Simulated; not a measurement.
# NbN: response properties, part 2 of 4

Aim: for NbN, find the equilibrium cell, relax to small forces and stress, get the zone-centre modes and get the elastic tensor.

DFT LDA, scalar-relativistic, plane waves, PAW. Earlier steps stand in the parts before.

### Step 3. Full relaxation

Contents of input.yaml:

```yaml
crystal:
  lattice:
    - [0.0, 2.1945, 2.1945]
    - [2.1945, 0.0, 2.1945]
    - [2.1945, 2.1945, 0.0]
  atoms:
    - { symbol: Nb, position: [0.5, 0.5, 0.5] }
    - { symbol: "N", position: [0.0, 0.0, 0.0] }
basis:
  ecutwfc: 420
kpoints:
  mp_grid: { grid: [16, 16, 16] }
hamiltonian:
  xc: lda
scf:
  occupations: { method: gaussian, width: 0.1 }
output:
  forces: true
  stress: true
  eigenvalues: true
  write_density: true
  write_potential: true
  elf: true
  volumetric_format: npy
relax:
  adjacent_minimum: "off"
  f_tol: 0.005
  max_steps: 80
  cell: { stress_tol: 0.05 }
```

Launch:

```console
$ dft run input.yaml --threads 1 --pin off --max-ram 2560MiB --backend cpu --events-out ev --progress --plain --runs-dir out
```

The program printed:

```text
Warning: RAYON_NUM_THREADS=1 ignored (pool sized by the plan → 1); use --threads N
Engine: dft, aarch64-unknown-linux-gnu
Pseudopotentials: kind: paw
Pseudopotential: Nb, paw, valence charge 13, recommended cutoff 420 eV (normal), Nb.paw
Pseudopotential: N, paw, valence charge 5, recommended cutoff 420 eV (normal), N.paw
Functional definition: SPW92
  exchange = slater_x
  correlation = pw_c
Crystal: 2 atoms, lattice volume = 21.137 Å³
Basis set: ecut = 420 eV, 411 PW (Γ)
Bands: 13, of which v1, the nominal top of the filled ones, is band 9 counted from 1 (8 counted from 0)
Symmetry: 48 space group operations
Space group: Fm-3m (ITA 225), of the structure as read, at distance tolerance 2.8e-5 Å
k-points: 145 of 4096
Non-local potential: Nb, projectors of the file, l = 0: 3, l = 1: 2, l = 2: 2, l = 3: 1
Non-local potential: N, projectors of the file, l = 0: 2, l = 1: 2, l = 2: 1
PAW form: soft (Blöchl's): semilocal exchange-correlation on the pseudo side does not see the compensation charge
PAW frozen core: Nb, regenerated for the run's functional, and the local potential with it (the file was generated under x = pbe(κ = 0.804, μ = 0.2195149727645171), c = pbe(β = 0.06672455060314922))
PAW frozen core: N, regenerated for the run's functional, and the local potential with it (the file was generated under x = pbe(κ = 0.804, μ = 0.2195149727645171), c = pbe(β = 0.06672455060314922))
PAW one-centre angular grid: Nb, 590 points (default); XC on 64 Gauss nodes
PAW one-centre angular grid: N, 110 points (default); XC on 64 Gauss nodes
Initial density: superposition of atomic densities (neutral atoms: chi_scale 0, normalization atom), corrected by the library's trained network
Initial wavefunctions: pseudopotential atomic-orbital guess
Functional: x = slater, c = lda
SCF iter   1: F=—  HF=-4818.905512 eV  |F-HF|=—  |Δ(HF+E_count)|=         —  Δρ=8.97e-3  dr2=1.30e-2  ethr=1.77e-3  ⟨swp⟩=5.1  Hψ=22087  notcnv=0  defer=15
automatic band count: the SCF goes on with 17 bands, as 13 were too few: the levels above may hold too much charge
preconditioner: auto → none  [metal: Δε(μ)=0.011 eV  Ē_g=14.953 eV  σ=0.100 eV  W_gap=0.06  n_scr=8 (ndim 8)  ℏωp=25.5 eV  f_vac=0.000  D(μ)=1.26/eV (n_scr^D=14)  sad-step TF]
SCF iter   2: F=—  HF=-4818.903988 eV  |F-HF|=—  |Δ(HF+E_count)|=   1.52e-3  Δρ=5.97e-3  dr2=6.89e-3  ethr=7.21e-5  ⟨swp⟩=1.0  Hψ=3625  notcnv=0  defer=16
SCF iter   3: F=—  HF=-4818.902488 eV  |F-HF|=—  |Δ(HF+E_count)|=   1.50e-3  Δρ=9.53e-4  dr2=7.16e-5  ethr=3.83e-5  ⟨swp⟩=1.6  Hψ=2355  notcnv=0  defer=16
SCF iter   4: F=—  HF=-4818.902463 eV  |F-HF|=—  |Δ(HF+E_count)|=   2.43e-5  Δρ=1.93e-4  dr2=8.30e-6  ethr=3.98e-7  ⟨swp⟩=2.0  Hψ=3368  notcnv=0  defer=16
SCF iter   5: F=—  HF=-4818.902461 eV  |F-HF|=—  |Δ(HF+E_count)|=   2.97e-6  Δρ=3.70e-5  dr2=1.82e-7  ethr=4.61e-8  ⟨swp⟩=2.5  Hψ=3214  notcnv=0  defer=16
SCF iter   6: F=-4818.902460 eV  HF=-4818.902460 eV  |F-HF|=1.81e-10  |Δ(HF+E_count)|=   4.84e-8  Δρ=2.42e-6  dr2=2.07e-10  ethr=5.56e-10  ⟨swp⟩=10.1  Hψ=14581  notcnv=0
SCF 1 converged in 6 iterations: F = -4818.902460 eV  dr2 = 2.07e-10
relax step   1: F+E_penalty+E_count = -4818.90246048 eV  Δ(F+E_penalty+E_count) = +0.000e0 eV  max|allowed force component| = 2.087e-29 eV/Å  Δτ_max = 0.0000 Å  P = -7.600 GPa  Ω = 21.137 Å³  (6 SCF iters, dr2 threshold 1.00e-7 eV, accepted)
Crystal: 2 atoms, lattice volume = 20.498 Å³
Bands: 17, of which v1, the nominal top of the filled ones, is band 9 counted from 1 (8 counted from 0)
Initial density: handed on by an earlier stage of this run
Initial wavefunctions: those handed on with the density
iter 1 solved again at ethr=6.20e-5 eV; its pass at ethr=3.10e-3 eV (dr2=1.12e-2 eV) is discarded
SCF iter   1: F=—  HF=-4818.917143 eV  |F-HF|=—  |Δ(HF+E_count)|=         —  Δρ=7.24e-3  dr2=1.10e-2  ethr=6.20e-5  ⟨swp⟩=1.5  Hψ=14112  notcnv=0
preconditioner: auto → none  [metal: Δε(μ)=0.026 eV  Ē_g=15.375 eV  σ=0.100 eV  W_gap=0.14  n_scr=8 (ndim 8)  ℏωp=25.9 eV  f_vac=0.000  D(μ)=1.18/eV (n_scr^D=14)]
SCF iter   2: F=—  HF=-4818.914962 eV  |F-HF|=—  |Δ(HF+E_count)|=   2.18e-3  Δρ=2.93e-3  dr2=2.07e-3  ethr=6.13e-5  ⟨swp⟩=1.0  Hψ=2465  notcnv=0
SCF iter   3: F=—  HF=-4818.914492 eV  |F-HF|=—  |Δ(HF+E_count)|=   4.71e-4  Δρ=3.48e-4  dr2=1.77e-5  ethr=1.15e-5  ⟨swp⟩=1.1  Hψ=2526  notcnv=0
SCF iter   4: F=—  HF=-4818.914491 eV  |F-HF|=—  |Δ(HF+E_count)|=   2.23e-7  Δρ=4.93e-5  dr2=2.88e-7  ethr=9.83e-8  ⟨swp⟩=2.2  Hψ=2972  notcnv=0
iter 5 did not close the SCF: its close was put off for the readings that it lacked (scf_convergence_deferred on its scf_iter line)
SCF iter   5: F=-4818.914491 eV  HF=-4818.914491 eV  |F-HF|=8.96e-10  |Δ(HF+E_count)|=   1.87e-8  Δρ=5.14e-6  dr2=1.04e-9  ethr=1.60e-9  ⟨swp⟩=2.5  Hψ=3639  notcnv=0
SCF iter   6: F=-4818.914491 eV  HF=-4818.914491 eV  |F-HF|=6.37e-12  |Δ(HF+E_count)|=   1.15e-9  Δρ=3.41e-7  dr2=9.47e-12  ethr=5.76e-12  ⟨swp⟩=4.5  Hψ=9690  notcnv=0
SCF 2 converged in 6 iterations: F = -4818.914491 eV  dr2 = 9.47e-12
relax step   2: F+E_penalty+E_count = -4818.91449132 eV  Δ(F+E_penalty+E_count) = -1.203e-2 eV  max|allowed force component| = 1.735e-29 eV/Å  Δτ_max = 0.0000 Å  P = +2.958 GPa  Ω = 20.498 Å³  energy of the carried Pulay correction = +2.210e-3 eV  (6 SCF iters, dr2 threshold 2.00e-7 eV, accepted)
Crystal: 2 atoms, lattice volume = 20.673 Å³
iter 1 solved again at ethr=5.22e-6 eV; its pass at ethr=3.10e-3 eV (dr2=9.40e-4 eV) is discarded
SCF iter   1: F=—  HF=-4818.915640 eV  |F-HF|=—  |Δ(HF+E_count)|=         —  Δρ=2.06e-3  dr2=9.08e-4  ethr=5.22e-6  ⟨swp⟩=1.7  Hψ=12594  notcnv=0
preconditioner: auto → none  [metal: Δε(μ)=0.024 eV  Ē_g=15.233 eV  σ=0.100 eV  W_gap=0.13  n_scr=8 (ndim 8)  ℏωp=25.8 eV  f_vac=0.000  D(μ)=1.22/eV (n_scr^D=14)]
SCF iter   2: F=—  HF=-4818.915464 eV  |F-HF|=—  |Δ(HF+E_count)|=   1.76e-4  Δρ=8.44e-4  dr2=1.75e-4  ethr=5.04e-6  ⟨swp⟩=1.0  Hψ=2465  notcnv=0
SCF iter   3: F=—  HF=-4818.915424 eV  |F-HF|=—  |Δ(HF+E_count)|=   4.02e-5  Δρ=1.02e-4  dr2=1.53e-6  ethr=9.70e-7  ⟨swp⟩=1.1  Hψ=2519  notcnv=0
iter 4 did not close the SCF: its close was put off for the readings that it lacked (scf_convergence_deferred on its scf_iter line)
SCF iter   4: F=-4818.915424 eV  HF=-4818.915424 eV  |F-HF|=1.38e-8  |Δ(HF+E_count)|=   1.85e-7  Δρ=1.55e-5  dr2=2.98e-8  ethr=8.48e-9  ⟨swp⟩=2.2  Hψ=2991  notcnv=0
iter 5 did not close the SCF: its close was put off for the readings that it lacked (scf_convergence_deferred on its scf_iter line)
SCF iter   5: F=-4818.915424 eV  HF=-4818.915424 eV  |F-HF|=7.37e-11  |Δ(HF+E_count)|=   2.79e-9  Δρ=1.42e-6  dr2=7.68e-11  ethr=1.66e-10  ⟨swp⟩=2.6  Hψ=3664  notcnv=0
SCF iter   6: F=-4818.915424 eV  HF=-4818.915424 eV  |F-HF|=0.00e0  |Δ(HF+E_count)|=  9.37e-11  Δρ=1.07e-7  dr2=1.16e-12  ethr=1.00e-12  ⟨swp⟩=3.9  Hψ=9246  notcnv=0
SCF 3 converged in 6 iterations: F = -4818.915424 eV  dr2 = 1.16e-12
relax step   3: F+E_penalty+E_count = -4818.91542368 eV  Δ(F+E_penalty+E_count) = -9.324e-4 eV  max|allowed force component| = 8.793e-30 eV/Å  Δτ_max = 0.0000 Å  P = -0.107 GPa  Ω = 20.673 Å³  energy of the carried Pulay correction = +1.598e-3 eV  (6 SCF iters, dr2 threshold 2.00e-7 eV, accepted)
Crystal: 2 atoms, lattice volume = 20.667 Å³
iter 1 solved again at ethr=6.35e-9 eV; its pass at ethr=3.10e-3 eV (dr2=1.14e-6 eV) is discarded
SCF iter   1: F=—  HF=-4818.915448 eV  |F-HF|=—  |Δ(HF+E_count)|=         —  Δρ=7.21e-5  dr2=1.11e-6  ethr=6.35e-9  ⟨swp⟩=1.0  Hψ=11868  notcnv=0
preconditioner: auto → none  [metal: Δε(μ)=0.025 eV  Ē_g=15.246 eV  σ=0.100 eV  W_gap=0.14  n_scr=8 (ndim 8)  ℏωp=25.8 eV  f_vac=0.000  D(μ)=1.21/eV (n_scr^D=14)]
SCF iter   2: F=—  HF=-4818.915447 eV  |F-HF|=—  |Δ(HF+E_count)|=   2.15e-7  Δρ=2.94e-5  dr2=2.12e-7  ethr=6.14e-9  ⟨swp⟩=1.0  Hψ=2465  notcnv=0
iter 3 did not close the SCF: its close was put off for the readings that it lacked (scf_convergence_deferred on its scf_iter line)
SCF iter   3: F=-4818.915447 eV  HF=-4818.915447 eV  |F-HF|=1.06e-9  |Δ(HF+E_count)|=   4.76e-8  Δρ=3.54e-6  dr2=1.83e-9  ethr=1.18e-9  ⟨swp⟩=1.1  Hψ=2524  notcnv=0
iter 4 did not close the SCF: its close was put off for the readings that it lacked (scf_convergence_deferred on its scf_iter line)
SCF iter   4: F=-4818.915447 eV  HF=-4818.915447 eV  |F-HF|=1.55e-11  |Δ(HF+E_count)|=  2.23e-10  Δρ=5.39e-7  dr2=3.58e-11  ethr=1.02e-11  ⟨swp⟩=2.2  Hψ=3009  notcnv=0
iter 5 did not close the SCF: its close was put off for the readings that it lacked (scf_convergence_deferred on its scf_iter line)
SCF iter   5: F=-4818.915447 eV  HF=-4818.915447 eV  |F-HF|=0.00e0  |Δ(HF+E_count)|=  2.73e-12  Δρ=4.96e-8  dr2=9.95e-14  ethr=1.00e-12  ⟨swp⟩=1.0  Hψ=2465  notcnv=0
SCF iter   6: F=-4818.915447 eV  HF=-4818.915447 eV  |F-HF|=1.82e-12  |Δ(HF+E_count)|=  1.82e-12  Δρ=1.16e-8  dr2=1.81e-14  ethr=1.00e-12  ⟨swp⟩=3.1  Hψ=7939  notcnv=0
SCF 4 converged in 6 iterations: F = -4818.915447 eV  dr2 = 1.81e-14
relax step   4: F+E_penalty+E_count = -4818.91544734 eV  Δ(F+E_penalty+E_count) = -2.365e-5 eV  max|allowed force component| = 1.246e-29 eV/Å  Δτ_max = 0.0000 Å  P = -0.001 GPa  Ω = 20.667 Å³  energy of the carried Pulay correction = +1.619e-3 eV  (6 SCF iters, accepted)
Initial wavefunctions: pseudopotential atomic-orbital guess (no wavefunctions were taken with the density)
iter 1 solved again at ethr=5.39e-8 eV; its pass at ethr=3.10e-3 eV (dr2=9.70e-6 eV) is discarded
SCF iter   1: F=—  HF=-4818.914008 eV  |F-HF|=—  |Δ(HF+E_count)|=         —  Δρ=1.37e-4  dr2=6.74e-7  ethr=5.39e-8  ⟨swp⟩=3.0  Hψ=17930  notcnv=0
SCF iter   2: F=—  HF=-4818.914009 eV  |F-HF|=—  |Δ(HF+E_count)|=   7.61e-7  Δρ=6.31e-5  dr2=1.05e-7  ethr=3.74e-9  ⟨swp⟩=2.1  Hψ=3121  notcnv=0
SCF iter   3: F=—  HF=-4818.914009 eV  |F-HF|=—  |Δ(HF+E_count)|=   4.45e-8  Δρ=6.47e-6  dr2=1.48e-9  ethr=5.86e-10  ⟨swp⟩=2.1  Hψ=3031  notcnv=0
SCF iter   4: F=—  HF=-4818.914009 eV  |F-HF|=—  |Δ(HF+E_count)|=  8.45e-10  Δρ=5.96e-7  dr2=3.47e-11  ethr=8.22e-12  ⟨swp⟩=2.4  Hψ=3581  notcnv=0
iter 5 did not close the SCF: its close was put off for the readings that it lacked (scf_convergence_deferred on its scf_iter line)
SCF iter   5: F=-4818.914009 eV  HF=-4818.914009 eV  |F-HF|=1.82e-12  |Δ(HF+E_count)|=  1.00e-11  Δρ=7.12e-8  dr2=3.00e-13  ethr=1.00e-12  ⟨swp⟩=1.0  Hψ=2465  notcnv=0
SCF iter   6: F=-4818.914009 eV  HF=-4818.914009 eV  |F-HF|=9.09e-13  |Δ(HF+E_count)|=  9.09e-13  Δρ=8.87e-9  dr2=9.47e-15  ethr=1.00e-12  ⟨swp⟩=3.0  Hψ=7625  notcnv=0
SCF 5 converged in 6 iterations: F = -4818.914009 eV  dr2 = 9.47e-15
relax step   5: F+E_penalty+E_count = -4818.91400889 eV  Δ(F+E_penalty+E_count) = +1.438e-3 eV  max|allowed force component| = 2.252e-29 eV/Å  Δτ_max = 0.0000 Å  P = -0.112 GPa  Ω = 20.667 Å³  stress off target by 1.12e-1 GPa  SCF on the basis re-selected at this cell (its energy is not comparable with the rows above)  (6 SCF iters)
basis re-selected at this cell: Δ(F+E_penalty+E_count) = +1.438e-3 eV, ΔP = -0.111 GPa vs the last step (what re-selecting the basis moved, of the pressure what is left beyond the Pulay correction that the steps carried, after the strain that the cell walked since its last selection, with what the two solves' SCF thresholds leave and, on support functions, any second-order correction that the steps lacked; it is no measure of the basis error at this ecutwfc). This SCF's stress stands 1.12e-1 GPa from its target on what of the cell is left free (relax.cell.stress_tol is 5.00e-2 GPa) and its largest allowed force component is 2.25e-29 eV/Å (relax.f_tol is 5.00e-3 eV/Å): not within both, so this SCF does not close the relaxation
Crystal: 2 atoms, lattice volume = 20.660 Å³
iter 1 solved again at ethr=7.11e-9 eV; its pass at ethr=3.10e-3 eV (dr2=1.28e-6 eV) is discarded
SCF iter   1: F=—  HF=-4818.914034 eV  |F-HF|=—  |Δ(HF+E_count)|=         —  Δρ=7.62e-5  dr2=1.24e-6  ethr=7.11e-9  ⟨swp⟩=1.0  Hψ=11869  notcnv=0
preconditioner: auto → none  [metal: Δε(μ)=0.026 eV  Ē_g=15.250 eV  σ=0.100 eV  W_gap=0.14  n_scr=8 (ndim 8)  ℏωp=25.8 eV  f_vac=0.000  D(μ)=1.21/eV (n_scr^D=14)]
SCF iter   2: F=—  HF=-4818.914034 eV  |F-HF|=—  |Δ(HF+E_count)|=   2.41e-7  Δρ=3.11e-5  dr2=2.37e-7  ethr=6.87e-9  ⟨swp⟩=1.0  Hψ=2465  notcnv=0
iter 3 did not close the SCF: its close was put off for the readings that it lacked (scf_convergence_deferred on its scf_iter line)
SCF iter   3: F=-4818.914034 eV  HF=-4818.914034 eV  |F-HF|=1.18e-9  |Δ(HF+E_count)|=   5.33e-8  Δρ=3.74e-6  dr2=2.04e-9  ethr=1.32e-9  ⟨swp⟩=1.1  Hψ=2519  notcnv=0
iter 4 did not close the SCF: its close was put off for the readings that it lacked (scf_convergence_deferred on its scf_iter line)
SCF iter   4: F=-4818.914034 eV  HF=-4818.914034 eV  |F-HF|=1.64e-11  |Δ(HF+E_count)|=  2.63e-10  Δρ=5.69e-7  dr2=4.03e-11  ethr=1.13e-11  ⟨swp⟩=2.2  Hψ=2999  notcnv=0
iter 5 did not close the SCF: its close was put off for the readings that it lacked (scf_convergence_deferred on its scf_iter line)
SCF iter   5: F=-4818.914034 eV  HF=-4818.914034 eV  |F-HF|=9.09e-13  |Δ(HF+E_count)|=  2.73e-12  Δρ=5.21e-8  dr2=1.09e-13  ethr=1.00e-12  ⟨swp⟩=1.0  Hψ=2465  notcnv=0
SCF iter   6: F=-4818.914034 eV  HF=-4818.914034 eV  |F-HF|=0.00e0  |Δ(HF+E_count)|=  9.09e-13  Δρ=1.17e-8  dr2=1.83e-14  ethr=1.00e-12  ⟨swp⟩=3.1  Hψ=7946  notcnv=0
SCF 6 converged in 6 iterations: F = -4818.914034 eV  dr2 = 1.83e-14
relax step   6: F+E_penalty+E_count = -4818.91403374 eV  Δ(F+E_penalty+E_count) = -2.485e-5 eV  max|allowed force component| = 1.772e-29 eV/Å  Δτ_max = 0.0000 Å  P = -0.000 GPa  Ω = 20.660 Å³  energy of the carried Pulay correction = +2.256e-5 eV  (6 SCF iters, accepted)
iter 1 solved again at ethr=6.76e-8 eV; its pass at ethr=3.10e-3 eV (dr2=1.22e-5 eV) is discarded
SCF iter   1: F=—  HF=-4818.914012 eV  |F-HF|=—  |Δ(HF+E_count)|=         —  Δρ=2.16e-6  dr2=2.87e-10  ethr=6.76e-8  ⟨swp⟩=3.0  Hψ=17832  notcnv=0
eigensolver tolerance schedule: the retry pair's looser diagonalisation over-reported the residual by 42303.44 of it (diagonalisation noise at 11.83 of the residual, at the tolerance the schedule requests for it); recorded, not acted on — ethr = c·dr2/N_el stays at c = 1.0e-1
preconditioner: auto → none  [metal: Δε(μ)=0.025 eV  Ē_g=15.250 eV  σ=0.100 eV  W_gap=0.14  n_scr=8 (ndim 8)  ℏωp=25.8 eV  f_vac=0.000  D(μ)=1.21/eV (n_scr^D=14)]
SCF iter   2: F=—  HF=-4818.914014 eV  |F-HF|=—  |Δ(HF+E_count)|=   1.16e-6  Δρ=8.85e-7  dr2=2.56e-11  ethr=1.60e-12  ⟨swp⟩=3.3  Hψ=4903  notcnv=0
iter 3 did not close the SCF: its close was put off for the readings that it lacked (scf_convergence_deferred on its scf_iter line)
SCF iter   3: F=-4818.914014 eV  HF=-4818.914014 eV  |F-HF|=1.82e-12  |Δ(HF+E_count)|=  8.19e-12  Δρ=3.95e-7  dr2=5.01e-12  ethr=1.00e-12  ⟨swp⟩=1.0  Hψ=2465  notcnv=0
iter 4 did not close the SCF: its close was put off for the readings that it lacked (scf_convergence_deferred on its scf_iter line)
SCF iter   4: F=-4818.914014 eV  HF=-4818.914014 eV  |F-HF|=9.09e-13  |Δ(HF+E_count)|=  2.73e-12  Δρ=2.68e-8  dr2=7.43e-14  ethr=1.00e-12  ⟨swp⟩=1.0  Hψ=2465  notcnv=0
iter 5 did not close the SCF: its close was put off for the readings that it lacked (scf_convergence_deferred on its scf_iter line)
SCF iter   5: F=-4818.914014 eV  HF=-4818.914014 eV  |F-HF|=9.09e-13  |Δ(HF+E_count)|=  9.09e-13  Δρ=3.48e-9  dr2=1.93e-15  ethr=1.00e-12  ⟨swp⟩=1.0  Hψ=2465  notcnv=0
iter 6 did not close the SCF: its close was put off for the readings that it lacked (scf_convergence_deferred on its scf_iter line)
SCF iter   6: F=-4818.914014 eV  HF=-4818.914014 eV  |F-HF|=9.09e-13  |Δ(HF+E_count)|=    0.00e0  Δρ=1.39e-9  dr2=2.54e-16  ethr=1.00e-12  ⟨swp⟩=1.0  Hψ=2465  notcnv=0
SCF iter   7: F=-4818.914014 eV  HF=-4818.914014 eV  |F-HF|=9.09e-13  |Δ(HF+E_count)|=  9.09e-13  Δρ=3.12e-10  dr2=1.77e-17  ethr=1.00e-12  ⟨swp⟩=1.9  Hψ=5927  notcnv=0
SCF 7 converged in 7 iterations: F = -4818.914014 eV  dr2 = 1.77e-17
relax step   7: F+E_penalty+E_count = -4818.91401356 eV  Δ(F+E_penalty+E_count) = +2.018e-5 eV  max|allowed force component| = 5.752e-30 eV/Å  Δτ_max = 0.0000 Å  P = -0.001 GPa  Ω = 20.660 Å³  stress off target by 1.29e-3 GPa  SCF on the basis re-selected at this cell (its energy is not comparable with the rows above)  (7 SCF iters)
basis re-selected at this cell: Δ(F+E_penalty+E_count) = +2.018e-5 eV, ΔP = -0.001 GPa vs the last step (what re-selecting the basis moved, of the pressure what is left beyond the Pulay correction that the steps carried, after the strain that the cell walked since its last selection, with what the two solves' SCF thresholds leave and, on support functions, any second-order correction that the steps lacked; it is no measure of the basis error at this ecutwfc). This SCF's stress stands 1.29e-3 GPa from its target on what of the cell is left free (relax.cell.stress_tol is 5.00e-2 GPa) and its largest allowed force component is 5.75e-30 eV/Å (relax.f_tol is 5.00e-3 eV/Å): within both
SCF converged after 7 iterations
Free energy (F): -4818.914014 eV
Harris-Foulkes:  -4818.914014 eV  (|F-HF|=9.09e-13)
Internal energy: -4818.907977 eV  (E = F + TS)
E sigma→0 (E₀):  -4818.910995 eV
Entropy (-TS):   -0.006036 eV (-3.018 meV/atom)
Fermi energy:    20.893576 eV
--- Per-component energies (eV) ---
  E_band       = -4.385825
  E_kinetic    = 530.724352
  E_local      = -710.162097  (includes V_loc(G=0)·N_el)
  E_nonlocal   = 169.764956
  E_hartree    = 213.631355
  E_xc         = -236.169990
  E_vxc        = -291.624437  (∫ρ·V_xc dr)
  E_paw        = -3082.811716  (= ΣΔE_a)
  E_vpaw       = -130.351414  (= ΣTr[D̂ρ^β])
  E_aug_tail   = 0.000105  (compensation charges beyond the density's cutoff)
  E_ewald      = -1704.390681
  E_core_change = 0.505738  (= ΣΔE_core)
  E_smearing   = -0.006036  (= −TS)
  E_closure    = 0.000000  (closes the sum)
  Σ components = -4818.914014   (vs F -4818.914014, Δ=0.00e0)
--- Forces (eV/Å), atoms counted from 1 ---
  atom   1  Nb     0.00000000    -0.00000000     0.00000000
  atom   2  N     -0.00000000     0.00000000     0.00000000
  max |Σ_I F_I| component: 9.53e-30 eV/Å
--- Stress (GPa, compression-positive) ---
       -0.001295      -0.000000      -0.000000
       -0.000000      -0.001295      -0.000000
       -0.000000       0.000000      -0.001295
  P = ⅓ Tr σ = -0.0013 GPa (-0.013 kbar)
--- Band table (eV; the first three rows and the last of 145) ---
  k-point 0: bands = ["-35.3222", "-11.0118", "-11.0118", "-11.0118", "3.3064", "17.4811", "17.4811", "17.4811", "18.7939", "18.7939", "18.7939", "20.7135", "20.7135", "24.4436", "30.2442", "44.1066", "44.1066"]
  k-point 1: bands = ["-35.3164", "-11.0609", "-11.0157", "-11.0157", "3.3990", "16.9938", "17.0973", "17.0973", "18.9498", "18.9498", "19.0688", "21.1385", "21.1385", "24.6716", "30.5139", "43.1132", "43.5771"]
  k-point 2: bands = ["-35.2997", "-11.1984", "-11.0267", "-11.0267", "3.6643", "16.0444", "16.3505", "16.3505", "19.2898", "19.2898", "19.4805", "22.1240", "22.1240", "25.2686", "31.2550", "41.3888", "42.1997"]
  k-point 144: bands = ["-35.1155", "-11.6907", "-11.6907", "-11.4353", "4.7080", "14.0332", "14.7923", "14.7923", "20.7748", "20.7748", "23.8517", "24.5937", "25.6222", "32.8630", "32.9882", "32.9882", "37.2761"]
--- Relaxed structure (5 steps of the walk, 5 accepted, 2 SCFs on fresh bases) ---
  F+E_penalty+E_count = -4818.91401356 eV   max|allowed force component| = 5.752e-30 eV/Å   (the final SCF, on the basis selected at the relaxed cell)
  cell:  # Å, volume = 20.6603 Å³
    - [-1.5286114946846666e-33, 2.177887567196363, 2.177887567196363]
    - [2.177887567196363, -1.9617183478488127e-33, 2.177887567196363]
    - [2.177887567196363, 2.177887567196363, -9.426438260856841e-34]
  atoms:
    - { symbol: Nb, position: [0.5, 0.5, 0.5] }
    - { symbol: N, position: [-4.570920540823795e-37, 1.8283682163531616e-36, 1.1884393406344888e-35] }
```

It took 26 s on 1 thread of Arm Neoverse V1, shared host; peak memory 0.37 GiB.

Relaxation path:

```csv
step,E - E(step 1) (eV/cell),largest force component (eV/Å),pressure (GPa),volume (Å³)
1,0.0000,0.0000,-7.60,21.14
2,-0.0120,0.0000,2.96,20.50
3,-0.0130,0.0000,-0.11,20.67
4,-0.0130,0.0000,0.00,20.67
5,-0.0115,0.0000,-0.11,20.67
6,-0.0116,0.0000,0.00,20.66
7,-0.0116,0.0000,0.00,20.66
```

Step 1 is the start. Steps 5, 7 each repeat the geometry before them on a plane-wave basis chosen anew, so the energy can jump there without any move.

Lengths and angles in the start's conventional setting:

|  | before | after | change |
| --- | --- | --- | --- |
| a (Å) | 4.389 | 4.356 | -0.8 % |
| b (Å) | 4.389 | 4.356 | -0.8 % |
| c (Å) | 4.389 | 4.356 | -0.8 % |
| volume (Å³/atom) | 10.57 | 10.33 | -2.3 % |
| shortest distance (Å) | 2.195 | 2.178 | -0.8 % |
| space group (0.01 Å) | Fm-3m | Fm-3m | same |

Forces and stress were held to the start's 48 operations: a distortion of lower symmetry was not tested.

The maps below are laid out on this run's own conventional cell (a, b, c = 4.356, 4.356, 4.356 Å).

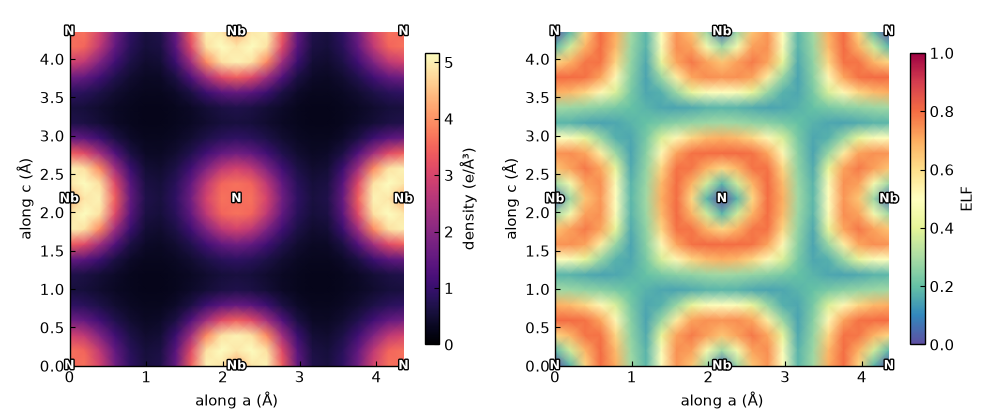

Density (left) and ELF (right) in a lattice plane of the grid's cell (edges 4.36 and 4.36 Å, at 0.000 of the third edge), which holds Nb and N. Only atoms in the plane are labelled. Both are smooth fields of the valence electrons: close to the nuclei they are not physical.

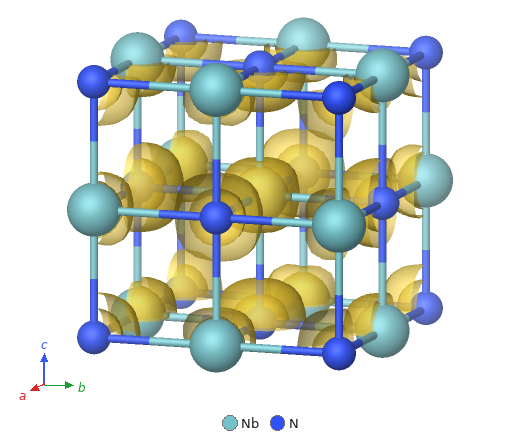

Surface of ELF = 0.74, drawn in one cell.

Maxima of ELF outside the ion cores: 0.80 in the shell around N, 0.6 Å from N.

(Part 2 of 4 ends here.)
